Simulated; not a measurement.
**What a change does: single-point calculation on TiAl**

System: TiAl (6 atoms in the cell).
Method of run 1: DFT, PBE, plane waves, PAW, no spin polarisation.

The structure derives from an entry of the Crystallography Open Database. Text and figures count atoms from 1; the logs count them from 0 in places.

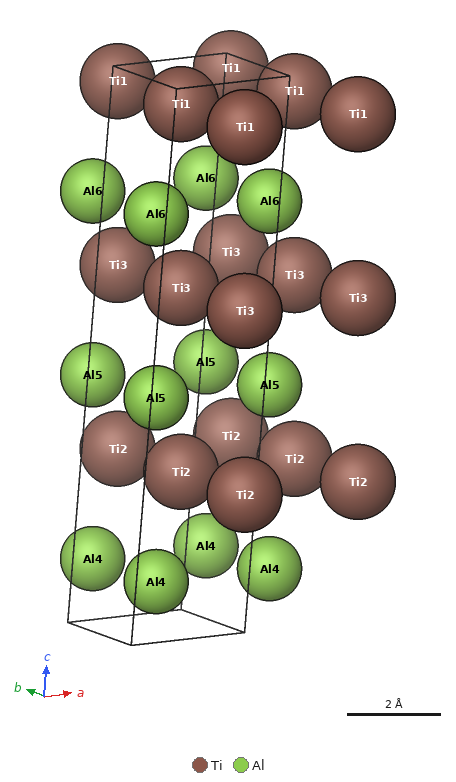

The structure (spheres-only view of the cell of the calculation, repeated 2 × 2 × 1, seen at an oblique angle; atoms are numbered from 1 in the order of the input). An atom can appear more than once, as a periodic image.

## Input, run 1
```yaml
crystal:
  lattice:
    - [-2.8220914054, 0.0, 0.0]
    - [0.0, -2.8220914054, 0.0]
    - [-1.1288365622, 0.0, 12.2302953755]
  atoms:
    - { symbol: Ti, position: [-0.36666, 1.0, 0.91665] }
    - { symbol: Ti, position: [-0.0999933333, 1.0, 0.2499833333] }
    - { symbol: Ti, position: [-0.2333266667, 1.0, 0.5833166667] }
    - { symbol: Al, position: [0.4666733333, 0.5, 0.0833166667] }
    - { symbol: Al, position: [0.33334, 0.5, 0.41665] }
    - { symbol: Al, position: [0.2000066667, 0.5, 0.7499833333] }
basis:
  ecutwfc: 420
kpoints:
  mp_grid: { grid: [21, 21, 5] }
hamiltonian:
  xc: pbe
scf:
  occupations: { method: gaussian, width: 0.15 }
  mixing: { algorithm: broyden, beta: 0.5, ndim: 16 }
output:
  forces: true
  eigenvalues: true
  stress: true
```

Launched with:
```bash
dft run input.yaml --threads 2 --pin off --max-ram 5120MiB --backend cpu --events-out ev --progress --plain --runs-dir out
```

Hardware: 2 threads of Arm Neoverse V1, 24 GiB of memory available, shared host.

## Output, shortened to warnings, some set-up lines, iterations and results (run 1)
```
Basis set: ecut = 420 eV, 1917 PW (Γ), exchange–correlation on 40×40×180 points (8 copies of the dense FFT grid, shifted against one another)
Symmetry: 2 space group operations
k-points: 583 of 2205 (time reversal used)
Initial density: superposition of atomic densities (neutral atoms: chi_scale 0, normalization atom), corrected by the library's trained network
[...]
SCF iter   1: F=—  HF=-9113.018484 eV  |F-HF|=—  |Δ(HF+E_count)|=         —  Δρ=8.19e-3  dr2=4.74e-1  ethr=1.77e-3  ⟨swp⟩=5.8  Hψ=74633  notcnv=0
SCF iter   2: F=—  HF=-9113.024319 eV  |F-HF|=—  |Δ(HF+E_count)|=   5.84e-3  Δρ=1.14e-2  dr2=5.62e-1  ethr=1.05e-3  ⟨swp⟩=2.0  Hψ=24255  notcnv=0  defer=410  κ⁻¹=1.0e0(r=1)
SCF iter   3: F=—  HF=-9113.008091 eV  |F-HF|=—  |Δ(HF+E_count)|=   1.62e-2  Δρ=2.69e-3  dr2=5.32e-2  ethr=1.05e-3  ⟨swp⟩=2.5  Hψ=26132  notcnv=0  defer=384  κ⁻¹=1.8e-3(r=2)
SCF iter   4: F=—  HF=-9113.007095 eV  |F-HF|=—  |Δ(HF+E_count)|=   9.95e-4  Δρ=1.35e-3  dr2=1.46e-2  ethr=1.18e-4  ⟨swp⟩=1.0  Hψ=17078  notcnv=0  defer=337  κ⁻¹=8.8e-4(r=3)
SCF iter   5: F=—  HF=-9113.006735 eV  |F-HF|=—  |Δ(HF+E_count)|=   3.60e-4  Δρ=3.75e-4  dr2=1.58e-4  ethr=3.24e-5  ⟨swp⟩=1.0  Hψ=16602  notcnv=0  defer=324  κ⁻¹=1.1e-4(r=4)
SCF iter   6: F=—  HF=-9113.006707 eV  |F-HF|=—  |Δ(HF+E_count)|=   2.83e-5  Δρ=1.96e-4  dr2=3.23e-5  ethr=3.52e-7  ⟨swp⟩=2.1  Hψ=19865  notcnv=0  defer=315  κ⁻¹=1.2e-5(r=5)
SCF iter   7: F=—  HF=-9113.006702 eV  |F-HF|=—  |Δ(HF+E_count)|=   5.12e-6  Δρ=4.98e-5  dr2=4.10e-6  ethr=7.17e-8  ⟨swp⟩=2.6  Hψ=28064  notcnv=0  defer=114  κ⁻¹=3.3e-7(r=6)
SCF iter   8: F=—  HF=-9113.006702 eV  |F-HF|=—  |Δ(HF+E_count)|=   3.56e-8  Δρ=1.99e-5  dr2=2.80e-7  ethr=9.10e-9  ⟨swp⟩=1.7  Hψ=20022  notcnv=0  defer=114  κ⁻¹=4.6e-8(r=7)
SCF iter   9: F=-9113.006702 eV  HF=-9113.006702 eV  |F-HF|=5.68e-8  |Δ(HF+E_count)|=   1.72e-9  Δρ=5.78e-6  dr2=7.29e-8  ethr=2.22e-10  ⟨swp⟩=7.8  Hψ=63239  notcnv=0
SCF 1 converged in 9 iterations: F = -9113.006702 eV  dr2 = 7.29e-8
SCF converged after 9 iterations
Stability not checked: this state was not tested for a lower state beside it, because the mixer in use, unlike msr1, does not test its closes by its own steps (another_mixer; see scf.mixing.algorithm and scf.lower_state_search)
Free energy (F): -9113.006702 eV
Harris-Foulkes:  -9113.006702 eV  (|F-HF|=5.68e-8)
Internal energy: -9112.945055 eV  (E = F + TS)
E sigma→0 (E₀):  -9112.975878 eV
Entropy (-TS):   -0.061647 eV (-10.274 meV/atom)
Fermi energy:    10.971593 eV
--- Per-component energies (eV) ---
  E_band       = -494.162018
  E_kinetic    = 891.325855
  E_local      = -3245.463192  (includes V_loc(G=0)·N_el)
  E_nonlocal   = 58.516216
  E_hartree    = 1391.688292
  E_xc         = -413.570482
  E_vxc        = -455.274000  (∫ρ·V_xc dr)
  E_paw        = -4547.221010  (= ΣΔE_a)
  E_vpaw       = -526.642541  (= ΣTr[D̂ρ^β])
  E_aug_tail   = 0.000376  (compensation charges beyond the density's cutoff)
  E_ewald      = -3248.221110
  E_smearing   = -0.061647  (= −TS)
  E_closure    = -0.000000  (closes the sum)
  Σ components = -9113.006702   (vs F -9113.006702, Δ=0.00e0)
--- Forces (eV/Å), atoms counted from 1 ---
  atom   1  Ti    -0.68421642     0.00000000    -2.17591346
  atom   2  Ti     0.03991341     0.00000000     0.00408581
  atom   3  Ti     0.00134640     0.00000000     0.04541424
  atom   4  Al     0.65176027     0.00000000     2.14145286
  atom   5  Al     0.00287860     0.00000000     0.00467266
  atom   6  Al    -0.01167474     0.00000000    -0.01973712
  max |Σ_I F_I| component: 2.50e-5 eV/Å
--- Stress (GPa, compression-positive) ---
       -1.267065       0.000000       2.448645
        0.000000       3.975648       0.000000
        2.448644       0.000000       7.090725
  P = ⅓ Tr σ = 3.2664 GPa (32.664 kbar)
```

The input of run 2 differs as follows (lines with − go, lines with + come):
```diff
-  mixing: { algorithm: broyden, beta: 0.5, ndim: 16 }
```

Predict how the results change.

Both reach the same energy, so the change doesn't alter the result. The SCF takes 7 iterations against 9.

## Output, shortened to warnings, some set-up lines, iterations and results (run 2)
```
Basis set: ecut = 420 eV, 1917 PW (Γ), exchange–correlation on 40×40×180 points (8 copies of the dense FFT grid, shifted against one another)
Symmetry: 2 space group operations
k-points: 583 of 2205 (time reversal used)
Initial density: superposition of atomic densities (neutral atoms: chi_scale 0, normalization atom), corrected by the library's trained network
[...]
SCF iter   1: F=—  HF=-9113.018464 eV  |F-HF|=—  |Δ(HF+E_count)|=         —  Δρ=8.19e-3  dr2=4.74e-1  ethr=1.77e-3  ⟨swp⟩=5.8  Hψ=74633  notcnv=0
SCF iter   2: F=—  HF=-9113.009213 eV  |F-HF|=—  |Δ(HF+E_count)|=   9.25e-3  Δρ=3.62e-3  dr2=1.06e-1  ethr=1.05e-3  ⟨swp⟩=1.0  Hψ=21571  notcnv=0
SCF iter   3: F=—  HF=-9113.006744 eV  |F-HF|=—  |Δ(HF+E_count)|=   2.47e-3  Δρ=6.01e-4  dr2=6.20e-4  ethr=2.36e-4  ⟨swp⟩=1.0  Hψ=16470  notcnv=0
SCF iter   4: F=—  HF=-9113.006699 eV  |F-HF|=—  |Δ(HF+E_count)|=   4.52e-5  Δρ=2.29e-4  dr2=8.87e-5  ethr=1.38e-6  ⟨swp⟩=2.0  Hψ=20634  notcnv=0
SCF iter   5: F=—  HF=-9113.006702 eV  |F-HF|=—  |Δ(HF+E_count)|=   3.22e-6  Δρ=4.73e-5  dr2=5.39e-6  ethr=1.97e-7  ⟨swp⟩=2.3  Hψ=23866  notcnv=0
SCF iter   6: F=—  HF=-9113.006702 eV  |F-HF|=—  |Δ(HF+E_count)|=   4.15e-7  Δρ=1.28e-5  dr2=2.57e-7  ethr=1.20e-8  ⟨swp⟩=2.2  Hψ=21064  notcnv=0
SCF iter   7: F=-9113.006702 eV  HF=-9113.006702 eV  |F-HF|=9.94e-9  |Δ(HF+E_count)|=   2.27e-8  Δρ=3.27e-6  dr2=1.49e-8  ethr=2.22e-10  ⟨swp⟩=7.6  Hψ=62013  notcnv=0
SCF 1 converged in 7 iterations: F = -9113.006702 eV  dr2 = 1.49e-8
SCF converged after 7 iterations
Free energy (F): -9113.006702 eV
Harris-Foulkes:  -9113.006702 eV  (|F-HF|=9.94e-9)
Internal energy: -9112.945054 eV  (E = F + TS)
E sigma→0 (E₀):  -9112.975878 eV
Entropy (-TS):   -0.061648 eV (-10.275 meV/atom)
Fermi energy:    10.971589 eV
--- Per-component energies (eV) ---
  E_band       = -494.162459
  E_kinetic    = 891.326019
  E_local      = -3245.464613  (includes V_loc(G=0)·N_el)
  E_nonlocal   = 58.516504
  E_hartree    = 1391.689407
  E_xc         = -413.570410
  E_vxc        = -455.273903  (∫ρ·V_xc dr)
  E_paw        = -4547.221227  (= ΣΔE_a)
  E_vpaw       = -526.642741  (= ΣTr[D̂ρ^β])
  E_aug_tail   = 0.000376  (compensation charges beyond the density's cutoff)
  E_ewald      = -3248.221110
  E_smearing   = -0.061648  (= −TS)
  E_closure    = -0.000000  (closes the sum)
  Σ components = -9113.006702   (vs F -9113.006702, Δ=0.00e0)
--- Forces (eV/Å), atoms counted from 1 ---
  atom   1  Ti    -0.68421825     0.00000000    -2.17587478
  atom   2  Ti     0.03991582     0.00000000     0.00410456
  atom   3  Ti     0.00134567     0.00000000     0.04539508
  atom   4  Al     0.65175349     0.00000000     2.14133540
  atom   5  Al     0.00287730     0.00000000     0.00461056
  atom   6  Al    -0.01167310     0.00000000    -0.01959333
  max |Σ_I F_I| component: 2.25e-5 eV/Å
--- Stress (GPa, compression-positive) ---
       -1.267058       0.000000       2.448643
        0.000000       3.975699       0.000000
        2.448643       0.000000       7.090700
  P = ⅓ Tr σ = 3.2664 GPa (32.664 kbar)
```

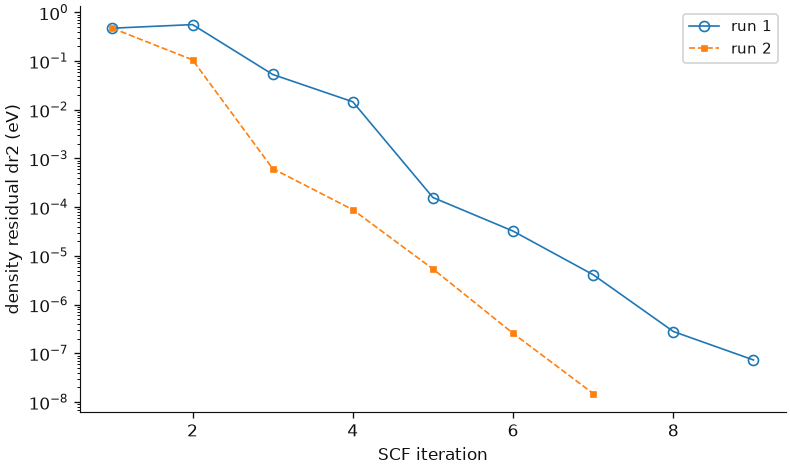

Convergence of the two runs: density residual dr2 against the SCF iteration. Run 1 takes 9 iterations in all, and run 2 takes 7.

## The two runs side by side

| quantity | run 1 | run 2 |
| --- | --- | --- |
| outcome | converged | converged |
| free energy per atom (eV) | −1518.8345 | −1518.8345 |
| energy per atom, smearing taken to zero (eV) | −1518.8293 | −1518.8293 |
| gap on the mesh (eV) | 0.00 | 0.00 |
| pressure (GPa) | 3.27 | 3.27 |
| largest force (eV/Å) | 2.281 | 2.281 |
| SCF iterations | 9 | 7 |
| irreducible k-points | 583 | 583 |
| plane waves at Γ | 1917 | 1917 |
| wall time (shared host) | 81 s | 72 s |
